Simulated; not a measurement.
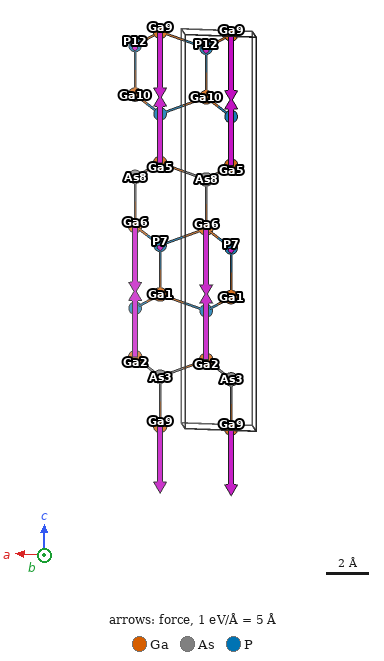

Starting geometry of a crystal of Ga₃AsP₂ (set up in P6_3mc) with the computed forces as purple arrows. Style: ball-and-stick. Shown: the cell of the calculation, repeated 2 × 1 × 1 with one cell outlined, from a free direction.

Case: superlattice of 1 and 2 planes along [0 0 1].

Level of theory: DFT PBEsol, scalar-relativistic, plane waves, PAW.

Input
```yaml
crystal:
  lattice:
    - [3.884867761, 0.0, 0.0]
    - [-1.9424338805, 3.3643941713, 0.0]
    - [0.0, 0.0, 19.2136092087]
  atoms:
    - { symbol: Ga, position: [0.3333333333, 0.6666666667, 0.3333310581] }
    - { symbol: Ga, position: [0.6666666667, 0.3333333333, 0.1666643915] }
    - { symbol: As, position: [0.3333333333, 0.6666666667, 0.1246689419] }
    - { symbol: P, position: [0.6666666667, 0.3333333333, 0.2913356085] }
    - { symbol: Ga, position: [0.3333333333, 0.6666666667, 0.6666643915] }
    - { symbol: Ga, position: [0.6666666667, 0.3333333333, 0.4999977248] }
    - { symbol: P, position: [0.3333333333, 0.6666666667, 0.4580022752] }
    - { symbol: As, position: [0.6666666667, 0.3333333333, 0.6246689419] }
    - { symbol: Ga, position: [0.3333333333, 0.6666666667, 0.9999977248] }
    - { symbol: Ga, position: [0.6666666667, 0.3333333333, 0.8333310581] }
    - { symbol: P, position: [0.3333333333, 0.6666666667, 0.7913356085] }
    - { symbol: P, position: [0.6666666667, 0.3333333333, 0.9580022752] }
basis:
  ecutwfc: 420
kpoints:
  mp_grid: { grid: [12, 12, 2] }
hamiltonian:
  xc: pbesol
scf:
  occupations: { method: gaussian, width: 0.01 }
output:
  forces: true
  stress: true
  eigenvalues: true
  populations: true
relax:
  adjacent_minimum: "off"
  f_tol: 0.01
  max_steps: 45
  cell: { stress_tol: 0.05 }
```

Run as
```bash
dft run input.yaml --threads 2 --pin off --max-ram 5120MiB --backend cpu --events-out ev --progress --plain --runs-dir out
```

### What follows when this structure is relaxed?

It isn't relaxed: the largest force vector, on Ga atoms, is 0.67 eV/Å. The atoms end up moving mostly along the starting forces (cosine between the two patterns 0.93). After 3 accepted moves (4 points after the start) the energy has fallen by 7.3 meV per atom. The largest force component goes from 0.67 to 0.0027 eV/Å. Pressure: 0.08 GPa at the start and 0.00 GPa at the end. At 1 point the geometry stayed and the basis and grid were re-selected for the new cell (energy shift of less than 0.05 meV per atom at most each time). The largest moves relative to the cell, 0.065 Å, are those of Ga2 and Ga5. Ga2 goes along +c. By element the largest moves are Ga 0.065 Å, P 0.031 Å, As 0.007 Å. Cell: a = b 3.885 → 3.883 Å (0.0 %), c 19.214 → 19.215 Å (0.0 %). Volume −0.1 %. Some distances before and after: As3–Ga9 2.395 → 2.451 Å, Ga2–P4 2.395 → 2.361 Å, Ga10–P12 2.395 → 2.369 Å, Ga2–As3 2.384 → 2.408 Å. The space group stays P6_3mc (No. 186). The run took 3.2 min on 2 threads of Arm Neoverse V2, on a shared host, peak memory 0.88 GiB.
